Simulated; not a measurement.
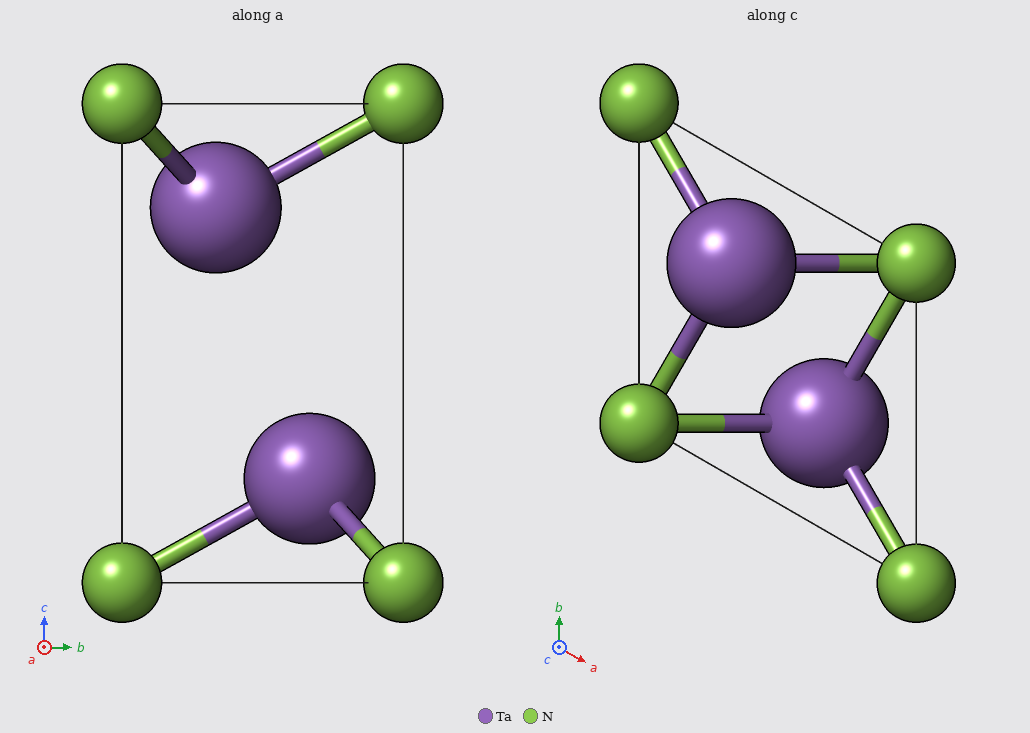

The image is a ball-and-stick drawing of a crystal, viewed along the a axis and along the c axis. Atoms at the boundary of the simulation cell (the box) are drawn once for each face, edge or corner they touch.

The input file of the run:
```yaml
crystal:
  lattice:
    - [3.2556795919, 0.0, 0.0]
    - [-1.6278397959, 2.8195012331, 0.0]
    - [0.0, 0.0, 4.8010788451]
  atoms:
    - { symbol: Ta, position: [0.6666666667, 0.3333333333, 0.7830133796] }
    - { symbol: Ta, position: [0.3333333333, 0.6666666667, 0.2169866204] }
    - { symbol: "N", position: [0.0, 0.0, 0.0] }
basis:
  ecutwfc: 420
kpoints:
  mp_grid: { grid: [15, 15, 10] }
hamiltonian:
  xc: pbe
scf:
  occupations: { method: gaussian, width: 0.1 }
output:
  forces: true
  stress: true
  eigenvalues: true
  populations: true
```

Theory: DFT PBE, scalar-relativistic, plane waves, PAW. Numerical settings: a kinetic-energy cutoff of 420 eV, a 15×15×10 sampling of the Brillouin zone, Gaussian smearing of 0.1 eV, no spin polarisation.

> What is the electronic character?

No gap: in this calculation bands cross the Fermi level.

> State the hydrostatic pressure.

The computed pressure is -4.2 GPa (stretched: it would shrink). The stress isn't hydrostatic: its largest component is 5.6 GPa in size.

Its origin is a structure listed in the Materials Project. The cell was then strained or its atoms displaced on purpose. It went into a calculation with the program.

At this level of theory the cell isn't at rest (stretched, at -4 GPa and forces up to 3.2 eV/Å), so its distances can differ from those at equilibrium, the more so the softer the solid.

Time and hardware: the PBE single point behind this (3 atoms in its input) needed 9.7 s (wall time) on one thread (processor not recorded). The program was a development build.
